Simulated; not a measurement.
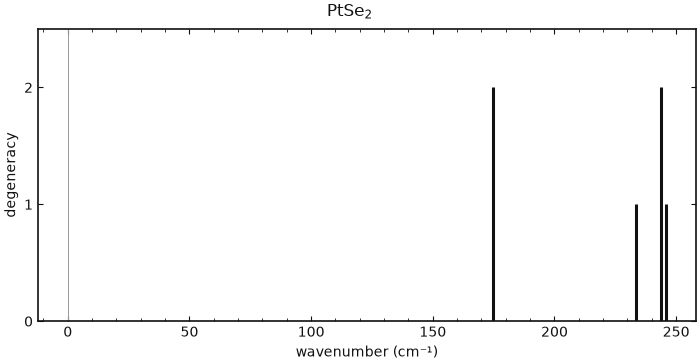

The plot gives the computed zone-centre optical phonon frequencies (the three acoustic modes are left out) for PtSe₂, space group P-3m1 (No. 164).

Starting cell:
```yaml
crystal:
  lattice:
    - [3.68262, 0.00000, 0.00000]
    - [-1.84131, 3.18924, 0.00000]
    - [0.00000, 0.00000, 4.36605]
  atoms:
    - { symbol: Pt, position: [0.00000, 0.00000, 0.00000] }
    - { symbol: Se, position: [0.33333, 0.66667, 0.28728] }
    - { symbol: Se, position: [0.66667, 0.33333, 0.71272] }
```

Method: harmonic phonon frequencies at the zone centre with atoms at rest in the given cell, without the long-range term of polar modes, the three translations left out, imaginary frequencies are negative; plane waves with PAW datasets, Γ-centred k mesh. Level: PBE with D3(BJ), no spin polarisation.

- wave cutoff: 420 eV
- k mesh: 12×12×10
- occupations: Fermi–Dirac
- smearing width: 0.15 eV
- pressure: 16 GPa
- phonon method: linear response

This calculation gives: highest mode 245.7 cm⁻¹ and lowest optical mode 174.7 cm⁻¹.

Now the cell is compressed by 13.7 % in volume, to 14.76 Å³/atom, with shape and atoms relaxed (pressure 50 GPa against 16). Predict the effect.

The highest mode rises from 245.7 to 310.2 cm⁻¹ (+26 %) and the lowest optical mode rises from 174.7 to 228.5 cm⁻¹ (+31 %). The shift of the highest mode amounts to a Grüneisen parameter of 1.59.

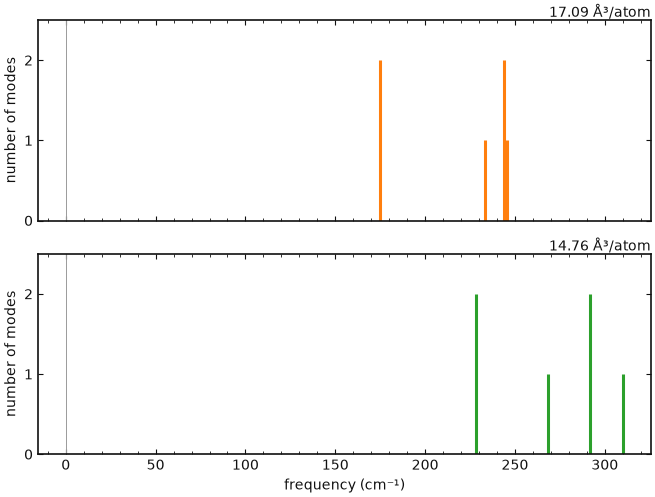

The two results together.

For both, limits of the calculation: metal sensitive to the k mesh.

Of two timed runs behind this (PBE+D3(BJ) phonon), the shorter took 4.3 min of wall time and the longer 4.9 min, on one thread of Intel Xeon Platinum 8259CL (Skylake/Cascade Lake) or Intel Xeon at 2.7 GHz. Launch command: `dft run input.yaml --threads 1 --pin off --max-ram 3072MiB --backend cpu --events-out ev --progress --plain --runs-dir out`. The hosts were shared, and the program was a development build.
